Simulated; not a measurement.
# AlGaN2: one change and its effect

System: AlGaN2 (Cm, 8 atoms in the cell).
Method of run 1: DFT, LDA, plane waves, PAW, no spin polarisation.

The structure derives from a Materials Project entry. Text and figures count atoms from 1; the logs count them from 0 in places.

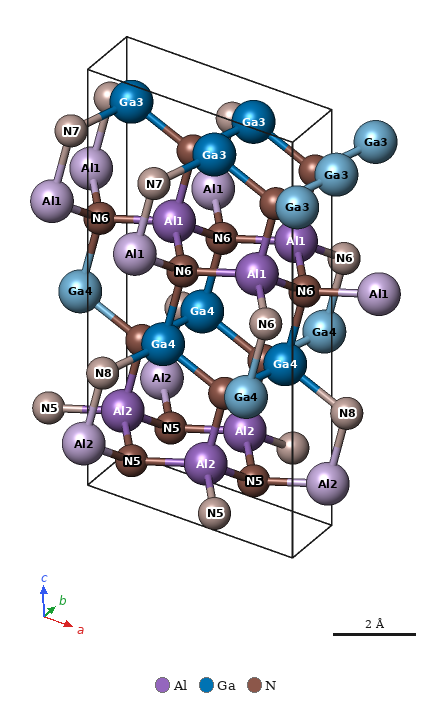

Figure 1. The structure (ball-and-stick view of the cell 2 times as large as that of the calculation, set on its symmetry axes, seen slightly off an axis; neighbours outside the cell are drawn fainter; atoms are numbered from 1 in the order of the input).

**Input file, run 1**
```yaml
crystal:
  lattice:
    - [-3.1452826441, 0.0, 0.0]
    - [-1.5726413221, -2.7238946718, 0.0]
    - [-1.572641322, 0.0, 10.19378746]
  atoms:
    - { symbol: Al, position: [-0.1736909425, 0.0, 0.347381885] }
    - { symbol: Al, position: [-0.4236909425, 0.0, 0.847381885] }
    - { symbol: Ga, position: [0.6184981142, 0.6666666667, 0.096337105] }
    - { symbol: Ga, position: [0.3684981142, 0.6666666667, 0.596337105] }
    - { symbol: "N", position: [0.2148407567, 0.6666666667, 0.90365182] }
    - { symbol: "N", position: [0.4648407567, 0.6666666667, 0.40365182] }
    - { symbol: "N", position: [-0.0809145975, 0.0, 0.161829195] }
    - { symbol: "N", position: [-0.3309145975, 0.0, 0.661829195] }
basis:
  ecutwfc: 420
kpoints:
  mp_grid: { grid: [8, 8, 3], shift: [0.5, 0.5, 0.5] }
hamiltonian:
  xc: lda
scf:
  occupations: { method: gaussian, width: 0.05 }
output:
  forces: true
  eigenvalues: true
  stress: true
```

Launched with:
```bash
dft run input.yaml --threads 2 --pin off --max-ram 5120MiB --backend cpu --events-out ev --progress --plain --runs-dir out
```

Hardware: 2 threads of AMD EPYC (Zen 3), 32 GiB of memory available, shared host.

**Output, shortened to warnings, some set-up lines, iterations and results (run 1)**
```
Warning: crystal.symmetry: narrowed to the stabiliser of the k-point mesh — unitary ops 2 → 1; excluded 1 operation that carries a point of the 8×8×3 mesh (shift [0.5, 0.5, 0.5]) off the mesh (the run samples exactly the mesh kpoints.mp_grid names, as under crystal.symmetry.detect: false, and its converged state has the mesh's symmetry, not the crystal's; ε∞, the Born charges and the force …
Basis set: ecut = 420 eV, 1699 PW (Γ)
Symmetry: 1 space group operations
k-points: 96 of 192 (time reversal used)
Initial density: superposition of atomic densities (neutral atoms: chi_scale 0, normalization atom), corrected by the library's trained network
[...]
SCF iter   1: F=—  HF=-9942.497040 eV  |F-HF|=—  |Δ(HF+E_count)|=         —  Δρ=1.17e-2  dr2=1.44e-1  ethr=1.77e-3  ⟨swp⟩=6.2  Hψ=14389  notcnv=0  defer=26
SCF iter   2: F=—  HF=-9942.464767 eV  |F-HF|=—  |Δ(HF+E_count)|=   3.23e-2  Δρ=4.86e-3  dr2=3.16e-2  ethr=2.76e-4  ⟨swp⟩=2.0  Hψ=4541  notcnv=0  defer=259
SCF iter   3: F=—  HF=-9942.456670 eV  |F-HF|=—  |Δ(HF+E_count)|=   8.10e-3  Δρ=1.34e-3  dr2=2.33e-3  ethr=6.08e-5  ⟨swp⟩=2.0  Hψ=4651  notcnv=0  defer=163
SCF iter   4: F=—  HF=-9942.455981 eV  |F-HF|=—  |Δ(HF+E_count)|=   6.90e-4  Δρ=5.29e-4  dr2=5.77e-4  ethr=4.48e-6  ⟨swp⟩=2.0  Hψ=5376  notcnv=0  defer=163
SCF iter   5: F=—  HF=-9942.455690 eV  |F-HF|=—  |Δ(HF+E_count)|=   2.90e-4  Δρ=2.18e-4  dr2=6.28e-5  ethr=1.11e-6  ⟨swp⟩=2.0  Hψ=5459  notcnv=0  defer=163
SCF iter   6: F=—  HF=-9942.455668 eV  |F-HF|=—  |Δ(HF+E_count)|=   2.26e-5  Δρ=5.48e-5  dr2=2.75e-6  ethr=1.21e-7  ⟨swp⟩=2.0  Hψ=4021  notcnv=0  defer=163
SCF iter   7: F=-9942.455667 eV  HF=-9942.455667 eV  |F-HF|=3.93e-8  |Δ(HF+E_count)|=   7.65e-7  Δρ=1.02e-5  dr2=9.35e-8  ethr=1.92e-10  ⟨swp⟩=7.9  Hψ=15839  notcnv=0
SCF 1 converged in 7 iterations: F = -9942.455667 eV  dr2 = 9.35e-8
SCF converged after 7 iterations
Free energy (F): -9942.455667 eV
Harris-Foulkes:  -9942.455667 eV  (|F-HF|=3.93e-8)
Internal energy: -9942.455667 eV  (E = F + TS)
E sigma→0 (E₀):  -9942.455667 eV
Fermi energy:    9.622941 eV
--- Per-component energies (eV) ---
  E_band       = -15.692570
  E_kinetic    = 808.756472
  E_local      = -5071.882460  (includes V_loc(G=0)·N_el)
  E_nonlocal   = 1070.168320
  E_hartree    = 2295.460004
  E_xc         = -455.639961
  E_vxc        = -482.025940  (∫ρ·V_xc dr)
  E_paw        = -5194.088311  (= ΣΔE_a)
  E_vpaw       = -931.634656  (= ΣTr[D̂ρ^β])
  E_aug_tail   = 0.000170  (compensation charges beyond the density's cutoff)
  E_ewald      = -3399.118471
  E_core_change = 3.888569  (= ΣΔE_core)
  E_smearing   = -0.000000  (= −TS)
  E_closure    = -0.000000  (closes the sum)
  Σ components = -9942.455667   (vs F -9942.455667, Δ=0.00e0)
--- Forces (eV/Å), atoms counted from 1 ---
  atom   1  Al    -0.00006904    -0.07584748     0.32968715
  atom   2  Al    -0.00010463    -0.41113879    -0.49930370
  atom   3  Ga     0.00011082     0.41107412     0.14625736
  atom   4  Ga     0.00009518    -0.00557900     0.26464596
  atom   5  N      0.00014811     0.57674567     0.19743874
  atom   6  N      0.00016134    -0.01988792    -0.07854728
  atom   7  N     -0.00014302    -0.53768332     0.07852987
  atom   8  N     -0.00019851     0.06232090    -0.43860356
  max |Σ_I F_I| component: 1.05e-4 eV/Å
--- Stress (GPa, compression-positive) ---
      -12.698760      -0.002623       0.000419
       -0.002623      -5.049249      -1.972356
        0.000419      -1.972357      -0.852911
  P = ⅓ Tr σ = -6.2003 GPa (-62.003 kbar)
```

For run 2 the input was changed thus:
```diff
-  mp_grid: { grid: [8, 8, 3], shift: [0.5, 0.5, 0.5] }
+  mp_grid: { grid: [8, 8, 3] }
```

Predict how the results change.

The free energy of run 2 is 0.11 meV per atom higher, which measures how much it depends on this numerical setting. The gap on the mesh goes from 2.55 to 2.26 eV. The number of SCF iterations is the same. The irreducible k-points go from 96 to 98.

**Output, shortened to warnings, some set-up lines, iterations and results (run 2)**
```
Warning: crystal.symmetry: narrowed to the stabiliser of the k-point mesh — unitary ops 2 → 1; excluded 1 operation that carries a point of the 8×8×3 mesh (shift [0, 0, 0]) off the mesh (the run samples exactly the mesh kpoints.mp_grid names, as under crystal.symmetry.detect: false, and its converged state has the mesh's symmetry, not the crystal's; ε∞, the Born charges and the force constants of …
Basis set: ecut = 420 eV, 1699 PW (Γ)
Symmetry: 1 space group operations
k-points: 98 of 192 (time reversal used)
Initial density: superposition of atomic densities (neutral atoms: chi_scale 0, normalization atom), corrected by the library's trained network
[...]
SCF iter   1: F=—  HF=-9942.496076 eV  |F-HF|=—  |Δ(HF+E_count)|=         —  Δρ=1.17e-2  dr2=1.43e-1  ethr=1.77e-3  ⟨swp⟩=6.3  Hψ=14792  notcnv=0  defer=22
SCF iter   2: F=—  HF=-9942.463875 eV  |F-HF|=—  |Δ(HF+E_count)|=   3.22e-2  Δρ=4.85e-3  dr2=3.15e-2  ethr=2.75e-4  ⟨swp⟩=2.0  Hψ=4637  notcnv=0  defer=262
SCF iter   3: F=—  HF=-9942.455800 eV  |F-HF|=—  |Δ(HF+E_count)|=   8.07e-3  Δρ=1.34e-3  dr2=2.33e-3  ethr=6.06e-5  ⟨swp⟩=2.0  Hψ=4745  notcnv=0  defer=164
SCF iter   4: F=—  HF=-9942.455108 eV  |F-HF|=—  |Δ(HF+E_count)|=   6.92e-4  Δρ=5.30e-4  dr2=5.79e-4  ethr=4.48e-6  ⟨swp⟩=2.0  Hψ=5501  notcnv=0  defer=164
SCF iter   5: F=—  HF=-9942.454816 eV  |F-HF|=—  |Δ(HF+E_count)|=   2.92e-4  Δρ=2.18e-4  dr2=6.29e-5  ethr=1.11e-6  ⟨swp⟩=2.0  Hψ=5559  notcnv=0  defer=164
SCF iter   6: F=—  HF=-9942.454796 eV  |F-HF|=—  |Δ(HF+E_count)|=   2.07e-5  Δρ=5.44e-5  dr2=2.72e-6  ethr=1.21e-7  ⟨swp⟩=2.1  Hψ=4189  notcnv=0  defer=164
SCF iter   7: F=-9942.454795 eV  HF=-9942.454795 eV  |F-HF|=3.95e-8  |Δ(HF+E_count)|=   7.52e-7  Δρ=1.01e-5  dr2=9.18e-8  ethr=1.92e-10  ⟨swp⟩=7.9  Hψ=16114  notcnv=0
SCF 1 converged in 7 iterations: F = -9942.454795 eV  dr2 = 9.18e-8
SCF converged after 7 iterations
Free energy (F): -9942.454795 eV
Harris-Foulkes:  -9942.454795 eV  (|F-HF|=3.95e-8)
Internal energy: -9942.454795 eV  (E = F + TS)
E sigma→0 (E₀):  -9942.454795 eV
Fermi energy:    9.487683 eV
--- Per-component energies (eV) ---
  E_band       = -15.685433
  E_kinetic    = 808.763670
  E_local      = -5071.892271  (includes V_loc(G=0)·N_el)
  E_nonlocal   = 1070.166537
  E_hartree    = 2295.468369
  E_xc         = -455.638528
  E_vxc        = -482.024383  (∫ρ·V_xc dr)
  E_paw        = -5194.092841  (= ΣΔE_a)
  E_vpaw       = -931.641588  (= ΣTr[D̂ρ^β])
  E_aug_tail   = 0.000170  (compensation charges beyond the density's cutoff)
  E_ewald      = -3399.118471
  E_core_change = 3.888569  (= ΣΔE_core)
  E_smearing   = -0.000000  (= −TS)
  E_closure    = -0.000000  (closes the sum)
  Σ components = -9942.454795   (vs F -9942.454795, Δ=0.00e0)
--- Forces (eV/Å), atoms counted from 1 ---
  atom   1  Al    -0.00001686    -0.07577988     0.32964436
  atom   2  Al    -0.00001392    -0.41080159    -0.49946488
  atom   3  Ga     0.00001097     0.41102145     0.14673593
  atom   4  Ga    -0.00000025    -0.00562062     0.26520206
  atom   5  N     -0.00002892     0.57649161     0.19707679
  atom   6  N      0.00001019    -0.01999722    -0.07883008
  atom   7  N      0.00003172    -0.53772714     0.07853559
  atom   8  N      0.00000729     0.06241744    -0.43879545
  max |Σ_I F_I| component: 1.04e-4 eV/Å
--- Stress (GPa, compression-positive) ---
      -12.701028      -0.000081      -0.000099
       -0.000081      -5.054537      -1.973606
       -0.000099      -1.973608      -0.860929
  P = ⅓ Tr σ = -6.2055 GPa (-62.055 kbar)
```

**The two runs side by side**

| quantity | run 1 | run 2 |
| --- | --- | --- |
| outcome | converged | converged |
| free energy per atom (eV) | −1242.8070 | −1242.8068 |
| gap on the mesh (eV) | 2.55 | 2.26 |
| pressure (GPa) | −6.20 | −6.21 |
| largest force (eV/Å) | 0.647 | 0.647 |
| SCF iterations | 7 | 7 |
| irreducible k-points | 96 | 98 |
| plane waves at Γ | 1699 | 1699 |
| wall time (shared host) | 11 s | 12 s |

For both runs: Warnings: the k-point mesh lowers the symmetry that the run can use.
